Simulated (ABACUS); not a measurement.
## A series of single points on LaAg

System: LaAg (Pm-3m, 2 atoms in the cell).
Method: Kohn-Sham DFT of a periodic cell, PBE, PseudoDojo NC SR 0.4.1 PBE standard, no spin polarisation (ABACUS 3.10.1).

The 7 runs differ only in the geometry, by an even scaling of the cell at fixed fractional positions. The structure derives from an entry of the Crystallography Open Database.

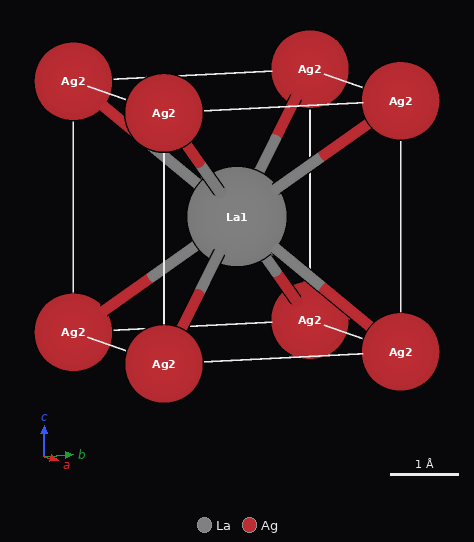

Figure 1. The structure of run 4 (ball-and-stick view of the cell of the calculation, seen slightly off an axis; atoms are numbered from 1 in the order of the input).

## The input of run 4
```
INPUT_PARAMETERS
suffix              LaAg
calculation         scf
basis_type          pw
pseudo_dir          ./
symmetry            1
dft_functional      pbe
ecutwfc             111
pseudo_rcut         10
nspin               1
nbands              19
ks_solver           dav
smearing_method     fd
smearing_sigma      0.00367493
scf_thr             1e-08
scf_nmax            100
mixing_type         broyden
mixing_beta         0.7
cal_force           1
cal_stress          1
kpar                4
```

## File STRU of run 4
```
ATOMIC_SPECIES
La 138.9055 La.upf
Ag 107.8682 Ag.upf

LATTICE_CONSTANT
1.8897261246

LATTICE_VECTORS
3.7600000000 0.0000000000 0.0000000000
0.0000000000 3.7600000000 0.0000000000
0.0000000000 0.0000000000 3.7600000000

ATOMIC_POSITIONS
Direct

La
0.0
1
0.5000000000 0.5000000000 0.5000000000 1 1 1

Ag
0.0
1
0.0000000000 0.0000000000 0.0000000000 1 1 1
```

## File KPT of run 4
```
K_POINTS
0
Gamma
7 7 7 0 0 0
```

Command:
```bash
OMP_NUM_THREADS=1 mpirun -np 4 abacus > log
```

Run 6 differs from it as follows:
```diff
-3.7600000000 0.0000000000 0.0000000000
-0.0000000000 3.7600000000 0.0000000000
-0.0000000000 0.0000000000 3.7600000000
+3.8094793584 0.0000000000 0.0000000000
+0.0000000000 3.8094793584 0.0000000000
+0.0000000000 0.0000000000 3.8094793584
```

## Results, with one run withheld

| run | volume per atom (Å³) | free energy per atom, from the lowest run given (meV) | pressure (GPa) |
| --- | --- | --- | --- |
| 1 | 24.984 | 65.59 | 7.52 |
| 2 | 25.516 | 43.38 | 5.89 |
| 3 | 26.047 | 26.30 | 4.42 |
| 4 | 26.579 | 13.84 | 3.09 |
| 5 | 27.110 | 5.57 | 1.90 |
| 6 | 27.642 | ? | ? |
| 7 | 28.173 | 0.00 | −0.16 |

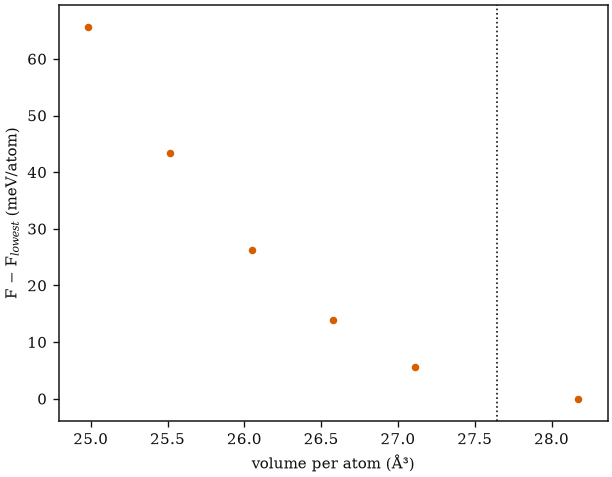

Figure 2. Free energy per atom of the runs given; the dotted line marks run 6.

Estimate the energy of run 6 from the others.

A cubic polynomial in V^(−2/3) (the Birch–Murnaghan form), fitted to the 6 runs given, misses them by at most 0.01 meV per atom. With x = V^(−2/3) − 0.11288 Å⁻², it reads F = 18.263 + 7903.5 x + 8.5699e+05 x² + 8.5962e+05 x³ (meV per atom). At run 6 it gives 1.07 meV per atom, and the run itself gives 1.08. The slope of the fit gives a pressure −dF/dV of 0.82 GPa there, and the run prints 0.82 GPa. The fit has its minimum at 28.083 Å³ per atom, where V d²F/dV² gives 50.2 GPa: the bulk modulus at this level, since symmetry fixes the shape and the positions.

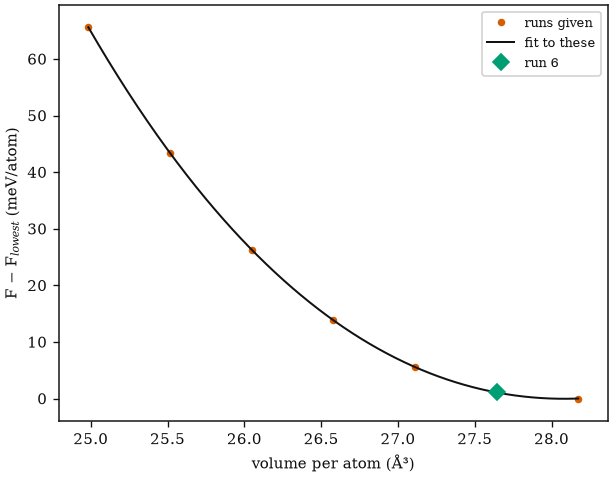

Figure 3. The fit and the withheld run.

## Some lines of the output (run 6)
```
[...]
 E_Fermi        0.9625870706         13.0966689813
 E_Fermi        0.9600577413         13.0622556912
 E_Fermi        0.9609592216         13.0745209595
 E_Fermi        0.9631053113         13.1037200072
 E_Fermi        0.9621264899         13.0904024594
 E_Fermi        0.9620369657         13.0891844207
 E_Fermi        0.9620456106         13.0893020398
 E_Fermi        0.9620830072         13.0898108463
 E_KS(sigma->0) -380.2890207842      -5174.0975695051
 E_Fermi        0.9620749618         13.0897013831
 final etot is -5174.1083434 eV
 EFERMI = 13.089701383 eV
 TOTAL-PRESSURE: 8.164036 KBAR
 !FINAL_ETOT_IS -5174.1083433867715939 eV
```

Run times: 7 timed runs behind this (PBE equation of state; inputs of 2 atoms) took 14 to 18 s of wall time each (median 14 s), on 4 MPI ranks of Intel Xeon Platinum 8488C (Sapphire Rapids). The hosts were shared, so the times are rough.
